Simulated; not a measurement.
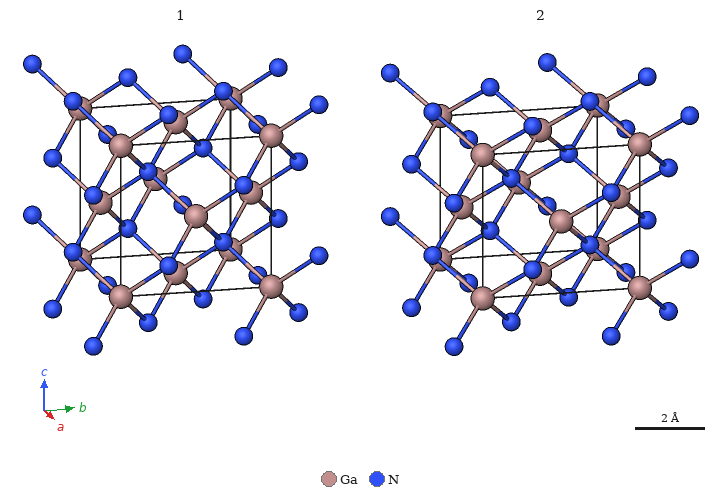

Two geometries of solid GaN (set up in F-43m): one is the relaxed structure, the other was perturbed away from it. A ball-and-stick model of the conventional cell (2 times the calculation's cell), seen slightly off an axis. Lengths and directions refer to the drawn axes.

Theory: DFT PBE, scalar-relativistic, plane waves, PAW. (plane-wave cutoff 420 eV; k-point mesh 8 × 8 × 6; occupations gaussian; smearing width 0.02 eV; no spin polarisation)

Question: Which is the distorted one, and what does the distortion cost?

Answer: Structure 2 is the perturbed one. Biaxial strain in the a–b plane, +4.5 %, is applied. The c axis and the atoms are relaxed. The energy rises by 33.3 meV per atom. The pressure goes from 0.0 to −6.4 GPa. The principal stresses (compression positive) are 0.0 GPa along c and −9.6 GPa across it. The volume changes by +3.8 %, with a = b 4.548 → 4.753 Å (+4.5 %), c 4.548 → 4.325 Å (−4.9 %). No atom moves by more than 0.005 Å relative to the cell. Near-neighbour distances before and after: Ga–N 1.970 → 1.998 Å. The space group (tolerance 0.01 Å) goes from F-43m (No. 216) to I-4m2 (No. 119).

Wall time of the runs with 4 atoms in the input, where recorded: PBE single point, 1.4 s; PBE cell relaxation, 13 s. They ran on one thread of AMD EPYC 9R45 (Zen 5). Each time covers all that its run computed. The hosts were shared, so the times are rough. The program was a development build.
